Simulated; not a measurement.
Run report: InAs, phonon calculation

The run: phonon calculation of InAs (F-43m, 2 atoms in the cell). Method and program: DFT PBEsol, scalar-relativistic, plane waves, PAW, no spin polarisation.

The structure derives from an entry of the Crystallography Open Database. It belongs to a series of runs on one base structure; here: zone-centre phonons at -1 GPa. Figures and captions count atoms from 1; the log counts them from 0 in places.

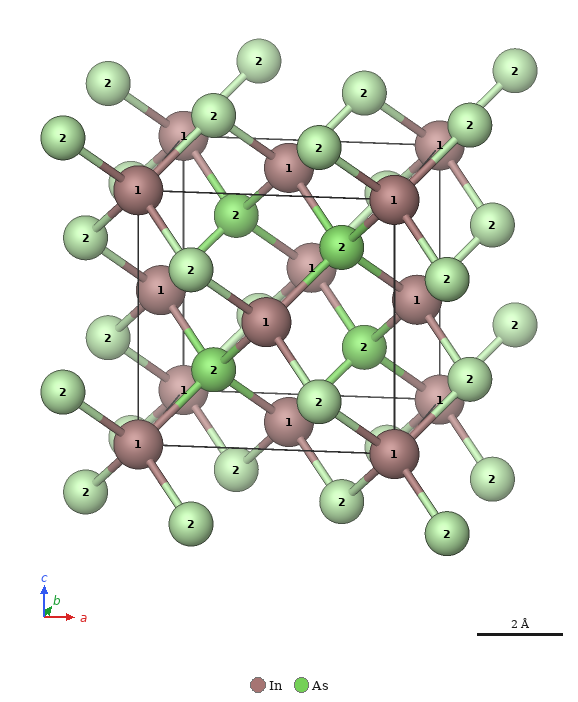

Fig. 1: The input geometry (ball-and-stick view of the cell 4 times as large as that of the calculation, set on its symmetry axes, seen slightly off an axis; neighbours outside the cell are drawn fainter; atoms are numbered from 1 in the order of the input). Near neighbours in the crystal (not all of them lie inside the picture): In has 4 As at 2.65 Å; As has 4 In at 2.65 Å.

The input
```yaml
crystal:
  lattice:
    - [0.0, 3.0632019933, 3.0632019933]
    - [3.0632019933, 0.0, 3.0632019933]
    - [3.0632019933, 3.0632019933, 0.0]
  atoms:
    - { symbol: In, position: [0.0, 0.0, 0.0] }
    - { symbol: As, position: [0.75, 0.75, 0.75] }
basis:
  ecutwfc: 420
kpoints:
  mp_grid: { grid: [12, 12, 12] }
hamiltonian:
  xc: pbesol
scf:
  occupations: { method: fermi_dirac, width: 0.15 }
output:
  eigenvalues: true
phonons:
  method: dfpt
  eigenvectors: true
```

Run on 1 thread of AMD EPYC (Zen 3), 189 GiB of memory available, shared host.

Command:
```bash
dft run input.yaml --threads 1 --pin off --max-ram 3072MiB --backend cpu --events-out ev --progress --plain --runs-dir out
```

What the program printed
```
zone centre: on kpoints.mp_grid the ground state, and the responses unless they are solved on pairs of k-points, stand on 163 of the mesh's 1728 k-points, reduced under 8 symmetry operations, with k and −k counted as one. Each operation leaves every solved displacement unchanged or reverses it
Engine: dft, x86_64-unknown-linux-gnu
Pseudopotentials: kind: paw
Pseudopotential: In, paw, valence charge 13, recommended cutoff 420 eV (normal), In.paw
Pseudopotential: As, paw, valence charge 15, recommended cutoff 420 eV (normal), As.paw
Functional definition: PBEsol
  exchange = pbesol_x
  correlation = pbesol_c
Crystal: 2 atoms, lattice volume = 57.485 Å³
Basis set: ecut = 420 eV, 1139 PW (Γ), exchange–correlation on 60×60×60 points (8 copies of the dense FFT grid, shifted against one another)
Bands: 18, of which v1, the nominal top of the filled ones, is band 14 counted from 1 (13 counted from 0)
Symmetry: 24 space group operations
k-points: 163 of 1728 (irreducible under 8 space group operations, time reversal used)
Non-local potential: In, projectors of the file, l = 0: 2, l = 1: 2, l = 2: 2, l = 3: 2
Non-local potential: As, projectors of the file, l = 0: 2, l = 1: 2, l = 2: 3, l = 3: 1
PAW form: soft (Blöchl's): semilocal exchange-correlation on the pseudo side does not see the compensation charge
PAW frozen core: In, regenerated for the run's functional, and the local potential with it (the file was generated under x = pbe(κ = 0.804, μ = 0.2195149727645171), c = pbe(β = 0.06672455060314922))
PAW frozen core: As, regenerated for the run's functional, and the local potential with it (the file was generated under x = pbe(κ = 0.804, μ = 0.2195149727645171), c = pbe(β = 0.06672455060314922))
PAW one-centre angular grid: In, 590 points (default); XC on 64 Gauss nodes
PAW one-centre angular grid: As, 590 points (default); XC on 64 Gauss nodes
Initial density: superposition of atomic densities (neutral atoms: chi_scale 0, normalization atom), corrected by the library's trained network
Initial wavefunctions: pseudopotential atomic-orbital guess
Functional: x = pbesol(κ = 0.804, μ = 0.12345679012345678), c = pbesol(β = 0.046)
SCF iter   1: F=—  HF=-10338.833991 eV  |F-HF|=—  |Δ(HF+E_count)|=         —  Δρ=4.52e-3  dr2=2.08e-2  ethr=1.77e-3  ⟨swp⟩=5.1  Hψ=13958  notcnv=0
preconditioner: auto → none  [insulator: Δε(μ)=0.640 eV  Ē_g=14.456 eV  σ=0.150 eV  W_gap=0.79  n_scr=14 (ndim 8)  ℏωp=20.8 eV  f_vac=0.118  D(μ)=0.04/eV (n_scr^D=0)  ε∞_Penn≈3.1]
SCF iter   2: F=—  HF=-10338.826332 eV  |F-HF|=—  |Δ(HF+E_count)|=   7.66e-3  Δρ=1.49e-3  dr2=1.16e-3  ethr=7.43e-5  ⟨swp⟩=2.0  Hψ=4836  notcnv=0
SCF iter   3: F=—  HF=-10338.826150 eV  |F-HF|=—  |Δ(HF+E_count)|=   1.82e-4  Δρ=4.99e-4  dr2=1.64e-4  ethr=4.13e-6  ⟨swp⟩=2.0  Hψ=5216  notcnv=0
SCF iter   4: F=—  HF=-10338.826185 eV  |F-HF|=—  |Δ(HF+E_count)|=   3.53e-5  Δρ=2.09e-4  dr2=1.69e-5  ethr=5.86e-7  ⟨swp⟩=2.0  Hψ=3554  notcnv=0
SCF iter   5: F=—  HF=-10338.826202 eV  |F-HF|=—  |Δ(HF+E_count)|=   1.64e-5  Δρ=1.85e-5  dr2=1.29e-7  ethr=6.03e-8  ⟨swp⟩=2.0  Hψ=3564  notcnv=0
SCF iter   6: F=—  HF=-10338.826201 eV  |F-HF|=—  |Δ(HF+E_count)|=   1.05e-6  Δρ=9.89e-6  dr2=3.62e-8  ethr=4.62e-10  ⟨swp⟩=2.0  Hψ=5253  notcnv=0
SCF iter   7: F=—  HF=-10338.826201 eV  |F-HF|=—  |Δ(HF+E_count)|=   2.87e-8  Δρ=1.88e-6  dr2=1.42e-9  ethr=1.29e-10  ⟨swp⟩=2.0  Hψ=4884  notcnv=0
SCF iter   8: F=—  HF=-10338.826201 eV  |F-HF|=—  |Δ(HF+E_count)|=  3.51e-10  Δρ=6.98e-7  dr2=1.74e-10  ethr=5.09e-12  ⟨swp⟩=3.0  Hψ=4436  notcnv=0
SCF iter   9: F=-10338.826201 eV  HF=-10338.826201 eV  |F-HF|=5.46e-12  |Δ(HF+E_count)|=  1.02e-10  Δρ=9.06e-8  dr2=2.90e-12  ethr=1.00e-12  ⟨swp⟩=5.0  Hψ=14004  notcnv=0
SCF 1 converged in 9 iterations: F = -10338.826201 eV  dr2 = 2.90e-12
  greatest PAW one-centre occupation: 0.999 electrons in one spin orbital (limit 2), on the As atom at site 1 (counted from 0), in its partial waves of l = 2
DFPT response loops at Γ: preconditioner auto → Kerker (q_TF=auto, 2.420 Å⁻¹) (partly filled bands, converged f_vac=0.102); β = 1.00, the filter's whole step (`scf.mixing.beta` (0.50) is not read by the response loops under this deck's `scf.mixing.preconditioner`; to damp them name `kerker` or `kerker_dos`, under which they read `scf.mixing.beta`, and type it under 1.00, their step now; both keys bind the ground state too); Broyden in place of MSR1
SCF converged after 9 iterations
Free energy (F): -10338.826201 eV
Harris-Foulkes:  -10338.826201 eV  (|F-HF|=5.46e-12)
Internal energy: -10338.822059 eV  (E = F + TS)
E sigma→0 (E₀):  -10338.824130 eV
Entropy (-TS):   -0.004141 eV (-2.071 meV/atom)
Fermi energy:    7.550290 eV
--- Per-component energies (eV) ---
  E_band       = -328.054451
  E_kinetic    = 346.138263
  E_local      = -3330.020075  (includes V_loc(G=0)·N_el)
  E_nonlocal   = -299.815107
  E_hartree    = 1603.342374
  E_xc         = -291.569789
  E_vxc        = -178.395820  (∫ρ·V_xc dr)
  E_paw        = -5877.602023  (= ΣΔE_a)
  E_vpaw       = -72.646404  (= ΣTr[D̂ρ^β])
  E_aug_tail   = 0.000034  (compensation charges beyond the density's cutoff)
  E_ewald      = -2490.498067
  E_core_change = 1.202331  (= ΣΔE_core)
  E_smearing   = -0.004141  (= −TS)
  E_closure    = 0.000000  (closes the sum)
  Σ components = -10338.826201   (vs F -10338.826201, Δ=0.00e0)
--- Band table (eV; the first three rows and the last of 163) ---
  k-point 0: bands = ["-27.7790", "-27.7790", "-27.7790", "-27.7721", "-27.7721", "-7.0649", "-7.0649", "-7.0649", "-6.9520", "-6.9520", "-4.4509", "6.7112", "7.1949", "7.1949", "7.1949", "11.0452", "11.0452", "11.0452"]
  k-point 1: bands = ["-27.7790", "-27.7790", "-27.7790", "-27.7721", "-27.7721", "-7.0730", "-7.0625", "-7.0625", "-6.9521", "-6.9521", "-4.3828", "5.8186", "7.1087", "7.1087", "7.8550", "11.0535", "11.1743", "11.1743"]
  k-point 2: bands = ["-27.7790", "-27.7789", "-27.7789", "-27.7720", "-27.7720", "-7.0946", "-7.0562", "-7.0562", "-6.9520", "-6.9520", "-4.1862", "4.6561", "6.8984", "6.8984", "8.2672", "11.3722", "11.4710", "11.4710"]
  k-point 162: bands = ["-27.7790", "-27.7789", "-27.7786", "-27.7720", "-27.7718", "-7.2074", "-7.0208", "-6.9987", "-6.9659", "-6.9447", "-2.5427", "1.6217", "4.3744", "4.4611", "11.2105", "11.3954", "12.0180", "13.1625"]
--- Phonons (Γ-DFPT): 2 representative perturbations + reference, on 163 of 1728 k-points (Σ response iterations 6) ---
  k mesh reduced under 8 symmetry operations, with k and −k counted as one. Each operation leaves every solved displacement unchanged or reverses it
  ASR residual: 1.121e-4 → 0.000e0 eV/Å²; symmetrization residual: 1.836e-7 eV/Å²
  ASR residual per site (eV/Å²): 1.12e-4 3.81e-5
  Γ frequencies (cm⁻¹): 0.00 0.00 0.00 203.54 203.54 203.54
  non-analytic LO–TO correction: not included (Born effective charges unavailable; polar crystals: no LO–TO splitting at Γ)
```

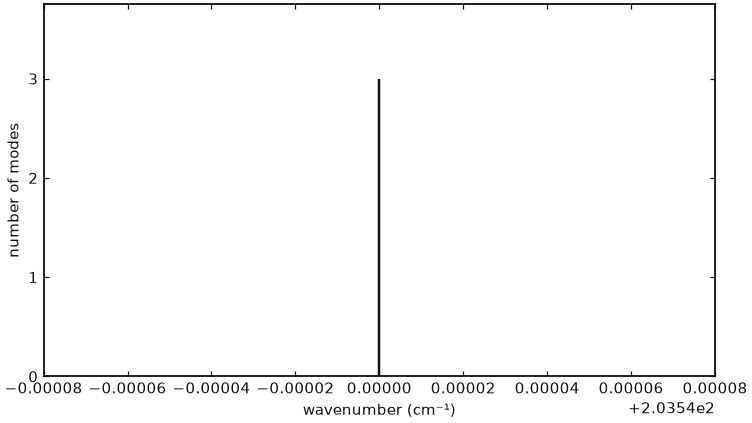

Fig. 2: Optical phonons at the zone centre (no LO–TO term); neighbouring modes closer than 3 cm⁻¹ are counted in one stick. 3 modes from 204 to 204 cm⁻¹, none imaginary.

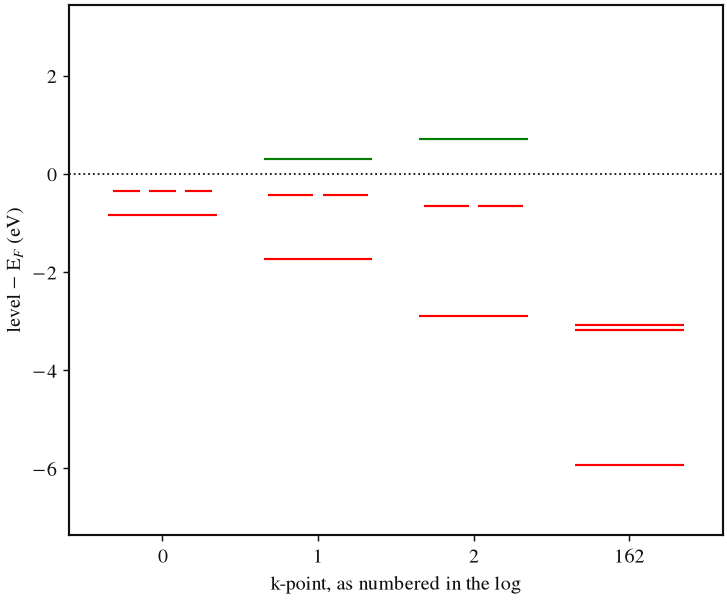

Fig. 3: Kohn–Sham levels near the Fermi level (dotted) at the few k-points that the log prints; levels within 0.02 eV of each other stand side by side. The system is metallic on the full mesh.

Summary

- outcome: converged
- space group (tolerance 0.01 Å): F-43m (216)
- electrons treated: 28
- free energy: −10338.8262 eV
- Fermi energy: 7.550 eV
- gap on the k-point mesh: none (metallic)
- wall time: 1.8 min
- peak memory: 0.83 GiB

Notes

Results are sensitive to the k-point mesh.
